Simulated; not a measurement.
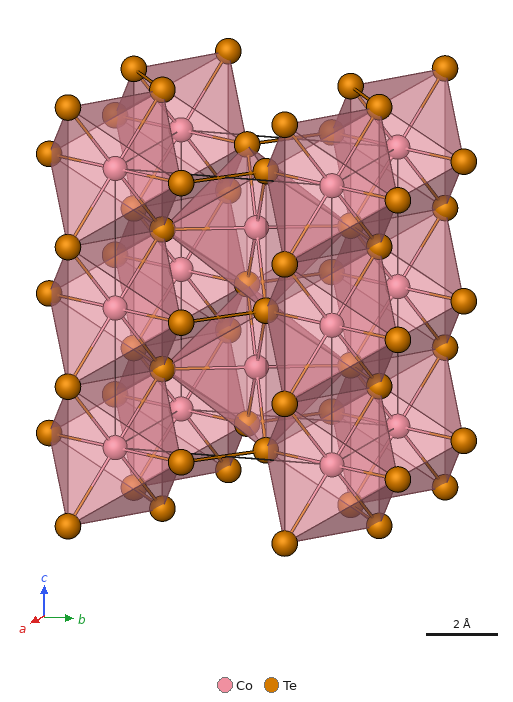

Figure 1. The structure as given in the input (polyhedral view of the cell of the calculation, seen slightly off an axis; polyhedra are completed across the faces of the cell).

## CoTe2: single-point calculation (part 1 of 2)

- system: CoTe2 (Pnnm, 12 atoms in the cell)
- method: DFT PBE+U, scalar-relativistic, plane waves, PAW, Ueff = 3.3 eV on Co d, spin-polarised

The structure derives from an entry of the Crystallography Open Database. Figures and captions count atoms from 1; the log counts them from 0 in places.

## The input
```yaml
crystal:
  lattice:
    - [5.3790151201, 0.0, 0.0]
    - [0.0, 6.5158978823, 0.0]
    - [0.0, 0.0, 8.0646253398]
  atoms:
    - { symbol: Co, position: [0.0, 0.0, 0.0], spin: 5.0 }
    - { symbol: Co, position: [0.5, 0.5, 0.25], spin: 5.0 }
    - { symbol: Te, position: [0.2133871817, 0.3693279842, 0.0] }
    - { symbol: Te, position: [0.2866128183, 0.8693279842, 0.25] }
    - { symbol: Te, position: [0.7866128183, 0.6306720158, 0.0] }
    - { symbol: Te, position: [0.7133871817, 0.1306720158, 0.25] }
    - { symbol: Co, position: [0.0, 0.0, 0.5], spin: 5.0 }
    - { symbol: Co, position: [0.5, 0.5, 0.75], spin: 5.0 }
    - { symbol: Te, position: [0.2133871817, 0.3693279842, 0.5] }
    - { symbol: Te, position: [0.2866128183, 0.8693279842, 0.75] }
    - { symbol: Te, position: [0.7866128183, 0.6306720158, 0.5] }
    - { symbol: Te, position: [0.7133871817, 0.1306720158, 0.75] }
basis:
  ecutwfc: 420
  ecutrho_ratio: 4
kpoints:
  mp_grid: { grid: [4, 4, 4] }
hamiltonian:
  xc: pbe
  hubbard: { sites: [{ species: Co, l: d, u_eff: 3.3 }] }
scf:
  occupations: { method: gaussian, width: 0.05 }
  lower_state_search: "off"
output:
  forces: true
  stress: true
  eigenvalues: true
  populations: true
  hubbard: { sites: [{ species: Co, l: d }] }
magnetization:
  spin_polarized: true
checkpoint:
  read: start.run
  write: ck
  compress: false
  write_wavefunctions: false
  write_every: 100000
```

Hardware: 8 threads of Intel Xeon @ 2.70GHz, 189 GiB of memory available, shared host.

Launched with:
```bash
dft run input.yaml --threads 8 --pin off --max-ram 22528MiB --backend cpu --events-out ev --progress --plain --runs-dir out
```

## Log
```
Co: projections on atomic orbitals take those of the free atom [Ne] 3s2 3p6 3d7 4s2, of charge +0.00 (hamiltonian.pseudopotentials.projection_atoms); the dataset's partial waves leave at most 1.4e-6 of an orbital's norm unspanned inside its sphere
Te: projections on atomic orbitals take those of the free atom [Kr] 4d10 5s2 5p4, of charge +0.00 (hamiltonian.pseudopotentials.projection_atoms); the dataset's partial waves leave at most 7.8e-6 of an orbital's norm unspanned inside its sphere
Engine: dft, x86_64-unknown-linux-gnu
Pseudopotentials: kind: paw
Pseudopotential: Co, paw, valence charge 17, recommended cutoff 420 eV (normal), Co.paw
Pseudopotential: Te, paw, valence charge 16, recommended cutoff 420 eV (normal), Te.paw
Functional definition: PBE
  parameter kappa = 0.804
  parameter beta = 0.06672455060314922
  exchange = pbe_x(kappa = kappa, mu = beta*pi^2/3)
  correlation = pbe_c(beta = beta)
Crystal: 12 atoms, lattice volume = 282.658 Å³
Basis set: ecut = 420 eV, 5519 PW (Γ), exchange–correlation on 72×90×108 points (8 copies of the dense FFT grid, shifted against one another)
Bands: 130, of which v1, the nominal top of the filled ones, is band 98 counted from 1 (97 counted from 0)
Symmetry: 16 space group operations
Space group: Pnnm (ITA 58), of the structure as read, at distance tolerance 6.6e-5 Å
Magnetic group: BNS 58.393 (UNI 491), of the structure as read, at distance tolerance 6.6e-5 Å
k-points: 27 of 64
Non-local potential: Co, projectors of the file, l = 0: 3, l = 1: 2, l = 2: 3, l = 3: 1
Non-local potential: Te, projectors of the file, l = 0: 2, l = 1: 2, l = 2: 2, l = 3: 2
PAW form: soft (Blöchl's): semilocal exchange-correlation on the pseudo side does not see the compensation charge
PAW one-centre angular grid: Co, 590 points (default); XC on 64 Gauss nodes
PAW one-centre angular grid: Te, 590 points (default); XC on 64 Gauss nodes
Initial density: read from a saved state, or passed on in memory by an earlier SCF of this step, an earlier step, the calling program or the single point that the run made first
Stability of the state it starts from, as read at its close in the collinear treatment: not read negative (Ritz values of 1 − χ₀K, real part plus size of imaginary part, from 0.40 to 0.48, by its mixing steps under the symmetry group of the SCF that read it); its run was given moments
Starting moments: Σ|m| = 20 μB on 4 of 12 sites; this step starts from the density that it was given
Initial wavefunctions: pseudopotential atomic-orbital guess
Functional: x = pbe(κ = 0.804, μ = 0.2195149727645171), c = pbe(β = 0.06672455060314922)
iter 1 solved again at ethr=4.48e-6 eV; its pass at ethr=3.10e-3 eV (dr2=8.79e-3 eV) is discarded
SCF iter   1: F=—  HF=-76339.109101 eV  |F-HF|=—  |Δ(HF+E_count)|=         —  Δρ=1.57e-3 (↑1.57e-3 ↓4.83e-4)  dr2=7.08e-3  dr2_m=1.02e-3  M=4.000 μB ∫|m|=7.374 μB  β_m=0.30  ethr=4.48e-6  ⟨swp⟩=3.7  Hψ=43047  notcnv=0
preconditioner: auto → Resta (q_TF=auto, 2.567 Å⁻¹)  ε∞=5.3  [insulator: Δε(μ)=0.073 eV  Ē_g=9.760 eV  σ=0.050 eV  W_gap=0.69  n_scr=82 (ndim 8)  ℏωp=20.2 eV  f_vac=0.009  D(μ)=1.99/eV (n_scr^D=4)  ε∞_Penn≈5.3]
spin=Collinear: Resta preconditioning applied to the charge; magnetization (m = ρ↑ − ρ↓) channel mixes plain (no charge-response kernel on spin).
SCF iter   2: F=—  HF=-76339.109209 eV  |F-HF|=—  |Δ(HF+E_count)|=   1.08e-4  Δρ=8.43e-4 (↑8.43e-4 ↓6.06e-4)  dr2=1.78e-3  dr2_m=6.63e-4  M=4.000 μB ∫|m|=7.383 μB  β_m=0.34  ethr=3.61e-6  ⟨swp⟩=2.0  Hψ=8448  notcnv=0
SCF iter   3: F=—  HF=-76339.109496 eV  |F-HF|=—  |Δ(HF+E_count)|=   2.87e-4  Δρ=7.37e-4 (↑7.37e-4 ↓1.54e-4)  dr2=1.01e-3  dr2_m=3.92e-4  M=4.000 μB ∫|m|=7.384 μB  β_m=0.38  ethr=9.10e-7  ⟨swp⟩=2.0  Hψ=8230  notcnv=0
SCF iter   4: F=—  HF=-76339.109936 eV  |F-HF|=—  |Δ(HF+E_count)|=   4.40e-4  Δρ=2.09e-4 (↑1.67e-4 ↓2.09e-4)  dr2=8.52e-5  dr2_m=7.23e-5  M=4.000 μB ∫|m|=7.392 μB  β_m=0.75  ethr=5.17e-7  ⟨swp⟩=2.1  Hψ=8938  notcnv=0
SCF iter   5: F=—  HF=-76339.110200 eV  |F-HF|=—  |Δ(HF+E_count)|=   2.64e-4  Δρ=6.33e-5 (↑1.80e-5 ↓6.33e-5)  dr2=5.41e-6  dr2_m=2.94e-6  M=4.000 μB ∫|m|=7.397 μB  β_m=0.88  ethr=4.35e-8  ⟨swp⟩=2.0  Hψ=12253  notcnv=0
SCF iter   6: F=—  HF=-76339.110224 eV  |F-HF|=—  |Δ(HF+E_count)|=   2.36e-5  Δρ=6.37e-5 (↑4.26e-5 ↓6.37e-5)  dr2=2.09e-5  dr2_m=8.65e-7  M=4.000 μB ∫|m|=7.397 μB  β_m=0.88  ethr=2.76e-9  ⟨swp⟩=2.0  Hψ=12306  notcnv=0
SCF iter   7: F=—  HF=-76339.110231 eV  |F-HF|=—  |Δ(HF+E_count)|=   7.67e-6  Δρ=2.31e-5 (↑2.31e-5 ↓2.23e-5)  dr2=3.67e-6  dr2_m=1.17e-7  M=4.000 μB ∫|m|=7.398 μB  β_m=0.94  ethr=2.76e-9  ⟨swp⟩=2.0  Hψ=12308  notcnv=0
SCF iter   8: F=—  HF=-76339.110233 eV  |F-HF|=—  |Δ(HF+E_count)|=   1.59e-6  Δρ=1.55e-5 (↑1.37e-5 ↓1.55e-5)  dr2=1.60e-6  dr2_m=4.98e-8  M=4.000 μB ∫|m|=7.398 μB  β_m=0.97  ethr=1.87e-9  ⟨swp⟩=1.4  Hψ=7118  notcnv=0
SCF iter   9: F=—  HF=-76339.110234 eV  |F-HF|=—  |Δ(HF+E_count)|=   9.44e-7  Δρ=1.11e-5 (↑1.11e-5 ↓1.06e-5)  dr2=8.90e-7  dr2_m=2.01e-8  M=4.000 μB ∫|m|=7.398 μB  β_m=0.98  ethr=8.18e-10  ⟨swp⟩=2.4  Hψ=12076  notcnv=0
SCF iter  10: F=—  HF=-76339.110234 eV  |F-HF|=—  |Δ(HF+E_count)|=   1.62e-7  Δρ=4.98e-6 (↑4.98e-6 ↓4.73e-6)  dr2=1.61e-7  dr2_m=5.80e-9  M=4.000 μB ∫|m|=7.398 μB  β_m=0.87  ethr=4.54e-10  ⟨swp⟩=1.2  Hψ=7063  notcnv=0
SCF iter  11: F=-76339.110234 eV  HF=-76339.110234 eV  |F-HF|=5.09e-10  |Δ(HF+E_count)|=   3.51e-8  Δρ=1.20e-6 (↑1.18e-6 ↓1.20e-6)  dr2=7.81e-9  dr2_m=1.26e-9  M=4.000 μB ∫|m|=7.398 μB  ethr=5.10e-11  ⟨swp⟩=4.3  Hψ=19184  notcnv=0
SCF 1 converged in 11 iterations: F = -76339.110234 eV  dr2 = 7.81e-9
  greatest PAW one-centre occupation: 1.002 electrons in one spin orbital (limit 2), on the Co atom at site 7 (counted from 0), in its partial waves of l = 1
```

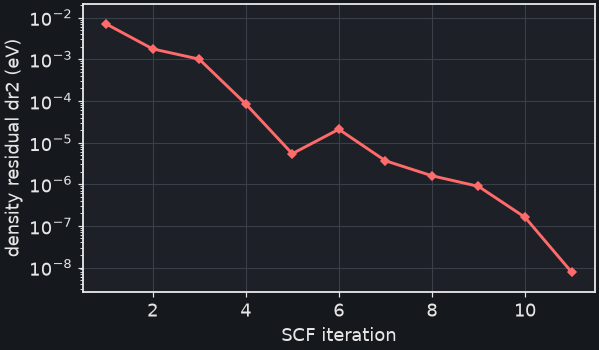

Figure 2. Convergence of the self-consistent field: density residual dr2 against the SCF iteration. The residual comes down, with one marked jump up, by a factor of about 4, at step 6.

```
SCF converged after 11 iterations
Magnetization: 4.0000 μB (100.0000 up, 96.0000 down)
Absolute magnetization: 7.4094 μB (∫|ρ↑−ρ↓|, with the PAW one-centre terms)
Spin contamination: 1.2277 ħ² per cell (⟨S²⟩ above its minimum at these occupations)
Per-site moments (μB) at R_I (Å): [(1.408827461149676, 1.0998160649145317), (1.408827461149676, 1.0998160649145317), (-0.1099211794531231, 1.0998160649145317), (-0.10992117945312356, 1.0998160649145319), (-0.10992117945312303, 1.0998160649145319), (-0.10992117945312313, 1.0998160649145317), (1.408827461149676, 1.0998160649145317), (1.4088274611496767, 1.0998160649145317), (-0.10992117945312317, 1.0998160649145317), (-0.10992117945312367, 1.0998160649145319), (-0.109921179453123, 1.0998160649145319), (-0.1099211794531233, 1.0998160649145317)]
Free energy (F): -76339.110234 eV
Harris-Foulkes:  -76339.110234 eV  (|F-HF|=5.09e-10)
Internal energy: -76339.107882 eV  (E = F + TS)
E sigma→0 (E₀):  -76339.109058 eV
Entropy (-TS):   -0.002352 eV (-0.196 meV/atom)
Fermi energy:    11.672618 eV
--- Per-component energies (eV) ---
  E_band       = -3183.760203
  E_kinetic    = 3251.707602
  E_local      = -24207.427971  (includes V_loc(G=0)·N_el)
  E_nonlocal   = -622.490371
  E_hartree    = 12559.754509
  E_xc         = -1623.882833
  E_vxc        = -1645.483493  (∫ρ·V_xc dr)
  E_hubbard    = 5.244794  (on-site DFT+U / exact-exchange correction)
  E_vhub       = -41.910342  (the Hubbard potential's part of the band-sum identity)
  E_paw        = -43386.092141  (= ΣΔE_a)
  E_vpaw       = -5037.651366  (= ΣTr[D̂ρ^β])
  E_aug_tail   = -0.001106  (compensation charges beyond the density's cutoff)
  E_ewald      = -22315.920365
  E_smearing   = -0.002352  (= −TS)
  E_closure    = -0.000000  (closes the sum)
  Σ components = -76339.110234   (vs F -76339.110234, Δ=0.00e0)
--- Forces (eV/Å), atoms counted from 1 ---
  atom   1  Co     0.00000000    -0.00000000    -0.00000000
  atom   2  Co     0.00000000     0.00000000     0.00000000
  atom   3  Te     0.07648260    -0.01763511     0.00000000
  atom   4  Te    -0.07648260    -0.01763511    -0.00000000
  atom   5  Te    -0.07648260     0.01763511    -0.00000000
  atom   6  Te     0.07648260     0.01763511     0.00000000
  atom   7  Co     0.00000000    -0.00000000    -0.00000000
  atom   8  Co     0.00000000     0.00000000     0.00000000
  atom   9  Te     0.07648260    -0.01763511     0.00000000
  atom  10  Te    -0.07648260    -0.01763511    -0.00000000
  atom  11  Te    -0.07648260     0.01763511    -0.00000000
  atom  12  Te     0.07648260     0.01763511     0.00000000
  max |Σ_I F_I| component: 9.71e-17 eV/Å
--- Stress (GPa, compression-positive) ---
        0.196810       0.000000      -0.000000
        0.000000       0.072141      -0.000000
       -0.000000      -0.000000      -0.232822
  P = ⅓ Tr σ = 0.0120 GPa (0.120 kbar)
--- Band table (eV; the first three rows and the last of 54) ---
  k-point 0 ↑: bands = ["-83.1249", "-83.1249", "-83.1249", "-83.1249", "-46.4893", "-46.4893", "-46.4893", "-46.4893", "-46.4470", "-46.4470", "-46.4470", "-46.4470", "-46.4051", "-46.4051", "-46.4047", "-46.4047", "-25.5823", "-25.5802", "-25.5802", "-25.5796", "-25.5063", "-25.5039", "-25.5039", "-25.5012", "-25.4849", "-25.4828", "-25.4828", "-25.4819", "-25.4793", "-25.4792", "-25.4792", "-25.4768", "-25.4766", "-25.4766", "-25.4765", "-25.4763", "-25.4532", "-25.4515", "-25.4515", "-25.4502", "-25.3485", "-25.3456", "-25.3452", "-25.3446", "-25.3441", "-25.3441", "-25.3436", "-25.3436", "-25.3429", "-25.3429", "-25.3417", "-25.3388", "-25.3387", "-25.3367", "-25.3349", "-25.3349", "-1.8064", "-0.5265", "-0.5265", "0.0592", "1.0631", "1.5966", "1.5966", "1.6020", "5.6311", "6.4594", "6.4594", "6.6420", "7.2334", "7.3833", "7.3833", "7.4372", "7.4372", "7.7026", "7.7026", "7.7913", "7.8228", "7.9770", "8.1276", "8.5022", "8.5022", "8.7754", "8.9222", "8.9334", "9.0407", "9.0586", "9.1701", "9.1889", "9.1889", "9.2193", "9.2283", "9.2283", "9.2814", "9.5851", "9.5851", "10.2698", "10.9935", "10.9935", "11.2788", "11.3007", "11.3007", "12.6216", "12.6216", "12.9076", "13.0275", "13.1327", "13.3492", "14.5189", "14.9895", "15.0439", "15.0439", "16.0082", "16.5658", "17.1365", "17.1471", "18.3810", "18.4805", "18.6519", "18.6519", "18.9236", "18.9236", "19.4552", "20.1163", "20.4610", "20.5422", "20.5831", "20.5831", "21.4063", "21.6139", "21.6139"]
```

The PBE+U single point behind this (12 atoms in its input) took 31 s of wall time on 8 threads of Intel Xeon at 2.7 GHz. The machine was shared with other jobs. The program was a development build.
